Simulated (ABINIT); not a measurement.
# Effective mass calculation, with input and output: MoS₂ (part 3 of 3)

MoS₂ (R3m, 3 atoms in the cell); Kohn-Sham DFT of a periodic cell, PBE, PseudoDojo NC SR PBE v0.4.1 standard, no spin polarisation (ABINIT 10.8.3); cutoff 952.4 eV, 7×7×7 k-mesh, fixed occupations. The structure derives from an entry of the Crystallography Open Database.

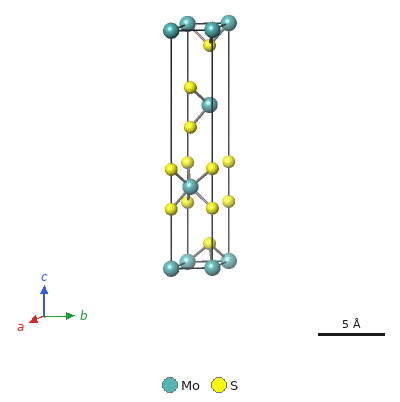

Figure 1. The structure as given in the input (ball-and-stick view of the cell 3 times as large as that of the calculation, set on its symmetry axes, seen slightly off an axis). An atom can appear more than once, as a periodic image.

Input file
```
# Datasets
ndtset 3

# Pseudopotentials
pp_dirpath "./"
pseudos "Mo.upf, S.upf"

# Structure
acell 3*1.0 Angstrom
rprim
     1.5800000000     0.9122134253     6.1500000000
    -1.5800000000     0.9122134253     6.1500000000
     0.0000000000    -1.8244268506     6.1500000000
ntypat 2
znucl 42 16
natom 3
typat 1 2 2
xred
            0.0            0.0            0.0
   0.4170000000   0.4170000000   0.4170000000
            1/4            1/4            1/4

# Plane-wave basis
ecut 952.398519 eV

# Exchange and correlation
ixc 11

# Bands and occupations
occopt 1

# SCF cycle
nstep 80
diemac 6.0

# Output
iomode 3
prteig 0
prtebands 0

# Dataset 1: ground state
kptopt1 1
ngkpt1 7 7 7
nshiftk1 1
shiftk1 0.0 0.0 0.0
nband1 13
tolvrs1 1.0e-14
prtden1 1
prtwf1 0

# Datasets 2 and 3: the band edges
kptopt2 0
nkpt2 2
kpt2
  1/2 1/2 1/2
  -1/4 1/8 0.0
istwfk2 2*1
nband2 18
getden2 1
kptopt3 0
nkpt3 2
kpt3
  1/2 1/2 1/2
  -1/4 1/8 0.0
istwfk3 2*1
nband3 18
getden3 1

# Dataset 2: bands at fixed density
iscf2 -2
nbdbuf2 2
tolwfr2 1.0e-20
nstep2 200

# Dataset 3: effective masses
iscf3 -3
getwfk3 2
rfelfd3 2
rfdir3 1 1 1
nqpt3 1
qpt3 0.0 0.0 0.0
tolwfr3 1.0e-20
nbdbuf3 2
nstep3 200
efmas3 1
efmas_bands3 13 13 14 14
efmas_calc_dirs3 1
efmas_n_dirs3 5
efmas_dirs3
  1 0 0
  0 1 0
  0 0 1
  1 1 0
  1 1 1
efmas_ntheta3 60
prtwf3 0
prtden3 0
prtpot3 0
```

Launched with:
```bash
abinit run.abi > log 2>&1
```

Results in brief

| quantity | value |
| --- | --- |
| outcome | converged |
| space group (tolerance 0.01 Å) | R3m (160) |
| electrons treated | 26 |
| free energy | −2515.6216 eV |
| Fermi energy | 8.590 eV |
| pressure | 5.14 GPa |
| largest force (length of the vector) | 0.530 eV/Å |
| hardware | 1 thread of AMD EPYC (Zen 5), 32 GiB of memory available, shared host |
| wall time | 5.6 min |
| peak memory | 0.35 GiB |

Remarks

Points of doubt noted for this run: mesh point may not be the band extremum. The cell is under a pressure of 5.1 GPa at this level, so it is not at its equilibrium volume.
